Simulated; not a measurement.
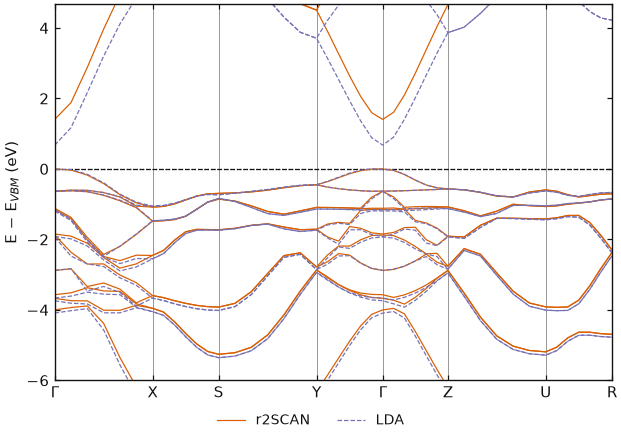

Band structures of SnO2, space group Pnnm (No. 58), 6 atoms in the cell (a = 4.79 Å, b = 4.87 Å, c = 3.24 Å, α = 90.00°, β = 90.00°, γ = 90.00°), by two methods on the same cell. Each is counted from its own valence-band top.

### How do the methods compare?

r2SCAN gives a gap of 1.40 eV along the path and LDA gives a gap of 0.67 eV along the path. Over the top 3 filled bands the two differ by 0.02 eV on average.

Settings. r2SCAN: all-electron LAPW, no spin polarisation, no spin-orbit coupling, 6×6×8 k mesh, Fermi-Dirac smearing of 0.05 eV. LDA: all-electron LAPW, no spin polarisation, no spin-orbit coupling, 6×6×8 k mesh, Fermi-Dirac smearing of 0.05 eV.

In reduced coordinates of the cell that was run, X is (0, 0, 0.5), S is (0.5, 0, 0.5), Y is (0.5, 0, 0), Z is (0, 0.5, 0), U is (0, 0.5, 0.5) and R is (0.5, 0.5, 0.5). Bands are joined in order of energy. The cell is at −8 GPa in r2SCAN and −11 GPa in LDA. LDA, GGA and most meta-GGA functionals understate gaps. The usual form of SnO2 is rutile.

Wall-clock times with 6 atoms in the input: LDA band structure, 46 s; r2SCAN band structure, 52 s. They ran on 4 threads of Arm Neoverse V1. This isn't a like-for-like benchmark. The hosts were shared with other jobs. The program was a development build.
